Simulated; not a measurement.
## Single-point calculation of Si$_{32}$N (charge −1) (part 2 of 2)

Si$_{32}$N (defect cell, 33 atoms in the cell, total charge −1); DFT PBE, scalar-relativistic, plane waves, PAW, spin-polarised; cutoff 420 eV, 3×3×1 k-mesh, Gaussian smearing of 0.05 eV, collinear spins. The structure derives from an entry of the Crystallography Open Database.

Output, continued:
```
--- Per-component energies (eV) ---
  E_band       = 165.893903
  E_kinetic    = 1452.524127
  E_local      = -1278.979681  (includes V_loc(G=0)·N_el)
  E_nonlocal   = 883.838339
  E_hartree    = 400.587260
  E_xc         = -1841.707009
  E_vxc        = -1592.516230  (∫ρ·V_xc dr)
  E_paw        = -16538.470119  (= ΣΔE_a)
  E_vpaw       = -100.147493  (= ΣTr[D̂ρ^β])
  E_aug_tail   = 0.000289  (compensation charges beyond the density's cutoff)
  E_ewald      = -3798.459118
  E_smearing   = -0.007209  (= −TS)
  E_closure    = 0.000000  (closes the sum)
  E_deformation_potential = -12.873368  (in the stress; not in F)
  Σ components = -20720.673121   (vs F -20720.673121, Δ=0.00e0)
--- Forces (eV/Å), atoms counted from 1 ---
  atom   1  Si     0.05628777     0.00267547     0.19657288
  atom   2  Si     0.03923538     0.05548745     0.01619696
  atom   3  Si    -0.02479744    -0.04691068     0.02275744
  atom   4  Si    -0.03183502     0.01173420     0.02182858
  atom   5  Si    -0.03510563     0.01459647    -0.23459810
  atom   6  Si    -0.07445347    -0.20142733     0.11570005
  atom   7  Si     0.13074362     0.13939089     0.07612411
  atom   8  Si     0.06986457    -0.03448976    -0.03405343
  atom   9  Si     0.02809438    -0.00084389    -0.03310480
  atom  10  Si     0.05057836     0.16876194    -0.04603112
  atom  11  Si    -0.09856886    -0.09566069    -0.04618556
  atom  12  Si    -0.03270729     0.03009924    -0.02658837
  atom  13  Si    -0.38980212     0.04615988     0.50235251
  atom  14  Si    -0.17706880    -0.18217681     0.11837935
  atom  15  Si     0.14002843     0.18345699     0.15725040
  atom  16  Si     0.08165086    -0.04916061     0.14234966
  atom  17  Si    -0.02393388    -0.01656508    -0.07916567
  atom  18  Si    -0.04623212     0.01879996    -0.09407729
  atom  19  Si     0.02216106    -0.00834413     0.00545316
  atom  20  Si    -0.01415607     0.02032171    -0.07262781
  atom  21  Si    -0.01240818     0.03083775    -0.06020388
  atom  22  Si    -0.02354327     0.01396422     0.04351267
  atom  23  Si    -0.26523044     0.22912364    -0.12844289
  atom  24  Si    -0.02018744     0.01128636    -0.06142591
  atom  25  Si    -0.02333592     0.01791626     0.08198840
  atom  26  Si     0.03685205    -0.04213721     0.18383414
  atom  27  Si     0.01388919    -0.00830845     0.02008358
  atom  28  Si    -0.03461082    -0.00112163     0.08624910
  atom  29  Si     0.02970344    -0.07678020    -0.08779706
  atom  30  Si    -0.01080233     0.03506672    -0.07999031
  atom  31  Si     0.47270116    -0.37743277     0.34411611
  atom  32  Si     0.13629094     0.04475513    -0.20574390
  atom  33  N      0.03069708     0.06692519    -0.84471245
  max |Σ_I F_I| component: 8.18e-7 eV/Å
--- Band table (eV; the first three rows and the last of 10) ---
  k-point 0 ↑: bands = ["-9.8436", "-5.5378", "-4.9516", "-4.6682", "-3.5839", "-3.3790", "-3.3082", "-3.1735", "-3.0360", "-2.9144", "-2.8564", "-2.6920", "-2.6890", "-2.1167", "-1.9895", "-1.7284", "-1.5852", "-1.4601", "-1.3156", "-1.2465", "-0.9929", "-0.8792", "-0.8037", "-0.3642", "-0.2309", "-0.0632", "0.0035", "0.0987", "0.2054", "0.5856", "1.6631", "1.8637", "2.2438", "2.3086", "2.3542", "2.4833", "2.5959", "3.0538", "3.2691", "3.2899", "3.4457", "3.6536", "3.8799", "3.9144", "4.1243", "4.1632", "4.2079", "4.2957", "4.3391", "4.3555", "4.4879", "4.6048", "4.7576", "4.9899", "5.0477", "5.2242", "5.2506", "5.2898", "5.4247", "5.5140", "5.7099", "5.7866", "5.9426", "5.9854", "6.4323", "6.5784", "6.6443", "6.9873", "7.1723", "7.1892", "7.2337", "7.2604", "7.4587", "7.4661", "7.7846", "7.9126", "7.9373", "7.9797", "8.0305", "8.0942", "8.2393", "8.4394", "8.4431", "8.6394", "8.7531", "8.9555", "9.1306", "9.1850", "9.3198", "9.4159", "9.4510", "9.5569", "9.6131", "9.7757", "9.9203", "10.0210", "10.2280", "10.2377", "10.3279", "10.4120", "10.7271"]
  k-point 1 ↑: bands = ["-9.8408", "-5.2346", "-4.6399", "-4.4693", "-4.2310", "-3.7679", "-3.6052", "-3.5184", "-3.2744", "-3.1945", "-2.9814", "-2.9202", "-2.7939", "-2.3174", "-2.0891", "-1.6368", "-1.4998", "-1.3168", "-1.0875", "-0.7654", "-0.6138", "-0.4611", "-0.2384", "-0.1493", "0.3396", "0.5068", "0.5680", "0.8553", "0.9746", "1.5676", "1.7179", "1.8690", "2.0613", "2.1943", "2.2607", "2.3463", "2.4935", "2.7384", "2.8593", "2.9458", "3.1438", "3.1772", "3.3486", "3.4257", "3.6048", "3.7235", "3.8508", "3.8933", "3.9479", "4.0011", "4.0645", "4.1653", "4.2452", "4.3464", "4.3886", "4.5254", "4.6104", "4.6363", "4.7930", "4.8850", "5.0826", "5.2342", "5.3702", "5.5876", "5.8915", "6.0867", "6.9052", "7.4219", "7.6779", "7.8660", "8.0183", "8.1397", "8.2022", "8.3446", "8.4237", "8.5786", "8.7015", "8.7303", "8.9210", "9.0854", "9.1296", "9.2727", "9.3399", "9.4753", "9.5722", "9.6252", "9.6755", "9.7861", "9.8067", "9.9162", "9.9915", "10.0153", "10.1298", "10.1771", "10.2707", "10.3443", "10.5435", "10.5726", "10.6719", "10.8511", "10.9372"]
  k-point 2 ↑: bands = ["-9.8407", "-5.2356", "-4.6407", "-4.4706", "-4.2279", "-3.7637", "-3.6066", "-3.5206", "-3.2753", "-3.1956", "-2.9887", "-2.9188", "-2.7904", "-2.3215", "-2.0792", "-1.6349", "-1.4959", "-1.3183", "-1.0786", "-0.7821", "-0.6074", "-0.4454", "-0.2380", "-0.1582", "0.3140", "0.4965", "0.5694", "0.8591", "0.9738", "1.5792", "1.7266", "1.8877", "2.0520", "2.1884", "2.2657", "2.3399", "2.4986", "2.7628", "2.8417", "2.9602", "3.1314", "3.1925", "3.3470", "3.4126", "3.5886", "3.7257", "3.8354", "3.8946", "3.9591", "4.0009", "4.0491", "4.1658", "4.2337", "4.3367", "4.3991", "4.5310", "4.6036", "4.6319", "4.7986", "4.8971", "5.0695", "5.2355", "5.3787", "5.5653", "5.8826", "6.0895", "7.0054", "7.4231", "7.6886", "7.8766", "8.0270", "8.1235", "8.1712", "8.3420", "8.4168", "8.5763", "8.6799", "8.7244", "8.9288", "9.0627", "9.1135", "9.2758", "9.3428", "9.4803", "9.5679", "9.6248", "9.6811", "9.7878", "9.8350", "9.9080", "10.0040", "10.0249", "10.1286", "10.1666", "10.2554", "10.3533", "10.5063", "10.5795", "10.6583", "10.8534", "10.9099"]
  k-point 4 ↓: bands = ["-9.8213", "-5.2363", "-4.6567", "-4.4953", "-4.2187", "-3.7403", "-3.5971", "-3.5447", "-3.3016", "-3.1929", "-2.9167", "-2.8923", "-2.8139", "-2.2783", "-1.9946", "-1.6844", "-1.3445", "-1.2654", "-1.2414", "-0.9087", "-0.5434", "-0.3071", "-0.1698", "0.0409", "0.0657", "0.2571", "0.6603", "0.8773", "0.9640", "1.2831", "1.7084", "2.0025", "2.0299", "2.1635", "2.2381", "2.3713", "2.4483", "2.7383", "2.7991", "2.9832", "3.0635", "3.3063", "3.4402", "3.5423", "3.5765", "3.7470", "3.8207", "3.9181", "3.9359", "4.0423", "4.0614", "4.2297", "4.3165", "4.3392", "4.4614", "4.5108", "4.5936", "4.6290", "4.6630", "4.9216", "5.1001", "5.2363", "5.4528", "5.6499", "6.0744", "6.3412", "6.9501", "7.2922", "7.6697", "7.7879", "7.8990", "8.0819", "8.2191", "8.3303", "8.5700", "8.6121", "8.6405", "8.6779", "8.8951", "9.0581", "9.1248", "9.2558", "9.2650", "9.4608", "9.6285", "9.6720", "9.6916", "9.7384", "9.7809", "9.8215", "9.9609", "9.9952", "10.1052", "10.2181", "10.2968", "10.3234", "10.4569", "10.5469", "10.5912", "10.7933", "10.8521"]
--- Löwdin populations: 33 sites ---
  site symbol       q [e]    m [muB]
     0     Si      3.5764     0.0032
     1     Si      3.9773     0.0006
     2     Si      3.9793     0.0007
     3     Si      3.9732    -0.0007
     4     Si      3.9953     0.0000
     5     Si      3.9930     0.0040
     6     Si      3.9963     0.0042
     7     Si      3.9761    -0.0004
     8     Si      3.9882    -0.0009
     9     Si      3.9844     0.0028
    10     Si      3.9849     0.0027
    11     Si      3.9766    -0.0001
    12     Si      3.6658     0.0406
    13     Si      3.9939     0.0027
    14     Si      3.9891     0.0034
    15     Si      3.9597    -0.0002
    16     Si      4.0145     0.0001
    17     Si      4.0363    -0.0002
    18     Si      3.9887     0.0001
    19     Si      4.0101     0.0001
    20     Si      3.9703     0.0002
    21     Si      3.9861    -0.0004
    22     Si      4.0244     0.0192
    23     Si      3.9737     0.0003
    24     Si      3.9899    -0.0002
    25     Si      3.9795     0.0029
    26     Si      3.9902     0.0001
    27     Si      3.9883    -0.0001
    28     Si      4.0140    -0.0002
    29     Si      3.9871     0.0002
    30     Si      3.6095     0.0100
    31     Si      4.0012    -0.0005
    32      N      5.9062     0.0153
  spilling = 0.011344 (of n_electrons = 134.000000)
--- Bader charges: 33 sites ---
  site symbol  charge [e]  shift [e]    m [muB]
     0     Si      0.8255     0.0021     0.0025
     1     Si     -0.0311     0.0011     0.0004
     2     Si     -0.0303     0.0009     0.0005
     3     Si     -0.0201     0.0008    -0.0006
     4     Si     -0.0175     0.0019    -0.0001
     5     Si      0.0072     0.0080     0.0053
     6     Si      0.0073     0.0079     0.0055
     7     Si     -0.0260     0.0001    -0.0003
     8     Si     -0.0358     0.0006    -0.0005
     9     Si     -0.0222     0.0014     0.0028
    10     Si     -0.0238     0.0011     0.0027
    11     Si     -0.0259     0.0003     0.0000
    12     Si      0.4543     0.0260     0.0322
    13     Si      0.0044     0.0055     0.0033
    14     Si      0.0027     0.0038     0.0038
    15     Si      0.0016     0.0013    -0.0003
    16     Si     -0.0425     0.0015     0.0002
    17     Si     -0.0640     0.0024     0.0004
    18     Si     -0.0525     0.0026     0.0000
    19     Si     -0.0403     0.0016     0.0003
    20     Si     -0.0332     0.0032     0.0001
    21     Si     -0.0416     0.0027    -0.0003
    22     Si      0.0239     0.0071     0.0189
    23     Si     -0.0300     0.0028     0.0002
    24     Si     -0.0414     0.0008     0.0000
    25     Si     -0.0370     0.0018     0.0028
    26     Si     -0.0563     0.0038     0.0001
    27     Si     -0.0364     0.0004     0.0001
    28     Si      0.0553     0.0112     0.0017
    29     Si     -0.0274     0.0009     0.0004
    30     Si      0.7273     0.0043     0.0136
    31     Si      0.0167     0.0048     0.0016
    32      N     -2.3911     0.0103     0.0181
  estimated error of the sums over rays = 7.8e-4 e
```

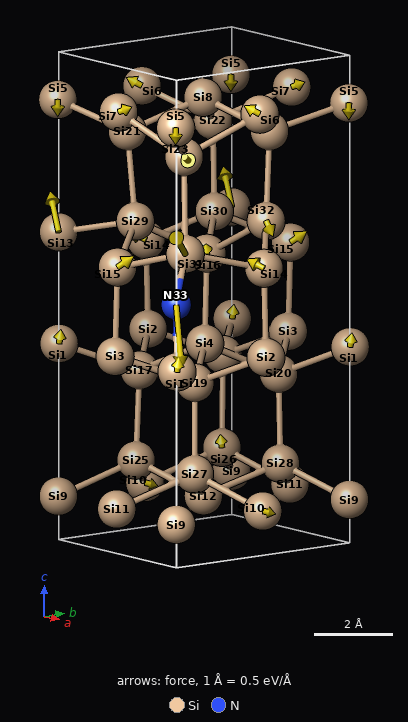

Fig. 1: Forces on the atoms as yellow arrows (ball-and-stick view of the cell of the calculation, seen slightly off an axis; atoms are numbered from 1 in the order of the input); the smallest are left out. The largest act on N33 (0.85 eV/Å); Si31 (0.70 eV/Å); Si13 (0.64 eV/Å); Si23 (0.37 eV/Å), among others. 

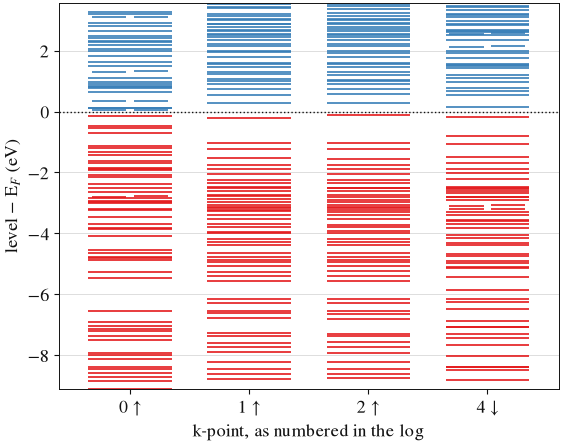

Fig. 2: Kohn–Sham levels near the Fermi level (dotted) at the few k-points that the log prints; levels within 0.02 eV of each other stand side by side. The system is metallic on the full mesh.

Cost: the run behind this (33 atoms in its input) took 5.1 min (wall time) on 4 threads of Arm Neoverse N1, with a peak memory of 1.8 GiB. Command: `dft run input.yaml --threads 4 --pin off --max-ram 10240MiB --backend cpu --events-out ev --progress --plain --runs-dir out`. The host was shared, so the time is rough. The program was a development build.
